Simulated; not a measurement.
Start from this file.

```yaml
crystal:
  lattice:
    - [4.45918, 0.00000, 0.00000]
    - [0.00000, 4.45918, 0.00000]
    - [0.00000, 0.00000, 4.45918]
  atoms:
    - { symbol: Hf, position: [0.50000, 0.00000, 0.00000] }
    - { symbol: B, position: [0.00000, 0.00000, 0.00000] }
    - { symbol: Hf, position: [0.50000, 0.50000, 0.50000] }
    - { symbol: B, position: [0.00000, 0.50000, 0.50000] }
    - { symbol: Hf, position: [0.00000, 0.00000, 0.50000] }
    - { symbol: B, position: [0.50000, 0.00000, 0.50000] }
    - { symbol: Hf, position: [0.00000, 0.50000, 0.00000] }
    - { symbol: B, position: [0.50000, 0.50000, 0.00000] }
```

Interpret the file: composition, symmetry and coordination.

Answer. The structure is one of HfB. Symmetry: Fm-3m (No. 225), face-centred cubic lattice. Among the common structure types it is rock salt (NaCl type). Atoms per cell: 8 (4 Hf, 4 B). The coordination shell of Hf holds twelve Hf and six B (3.15 Å to Hf, 2.23 Å to B). The B atoms are each bonded to six Hf in an octahedral arrangement at 2.23 Å. The bonds build a three-dimensional framework.

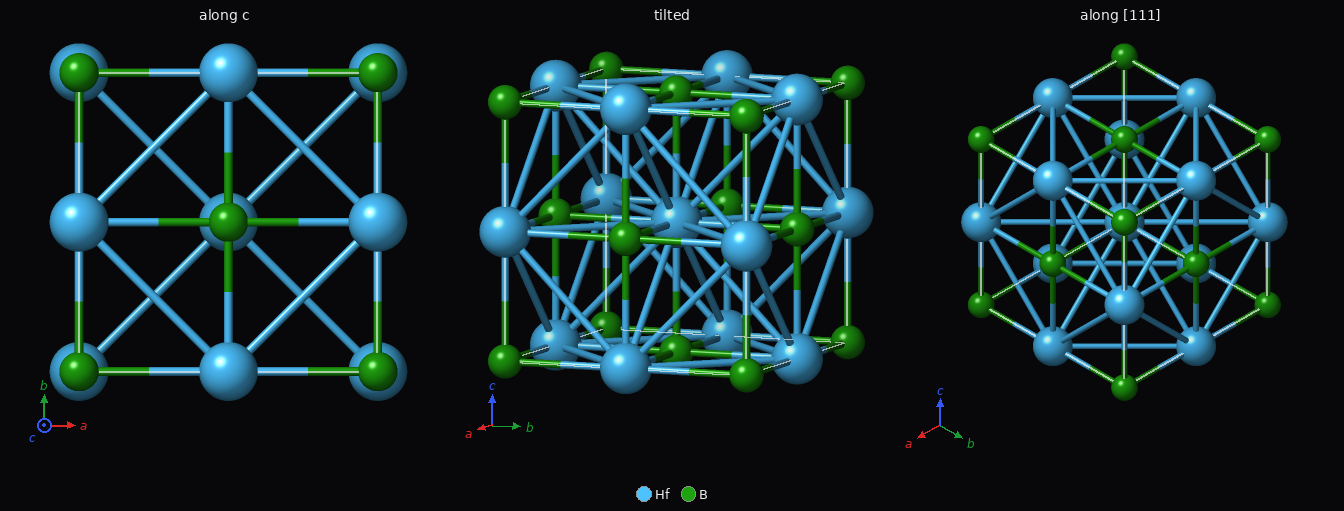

Ball-and-stick drawing of the structure, looking along the c axis, slightly off an axis and along [111]. The lines enclose the conventional unit cell; boundary atoms appear with their images.

The structure comes from a structure as deposited in the Crystallography Open Database. The cell was then strained or its atoms displaced on purpose. It was the input of a calculation with the program.

At this level of theory the cell isn't at rest (compressed, at 57 GPa), so its distances can differ from those at equilibrium, the more so the softer the solid.

Time and hardware: the PBEsol single point behind this (2 atoms in its input) took 13 s of wall time on one thread (processor not recorded). The command was `dft run input.yaml --threads 1 --pin off --max-ram 1331MiB --backend cpu --events-out ev --progress --plain --runs-dir out`. The program was a development build.
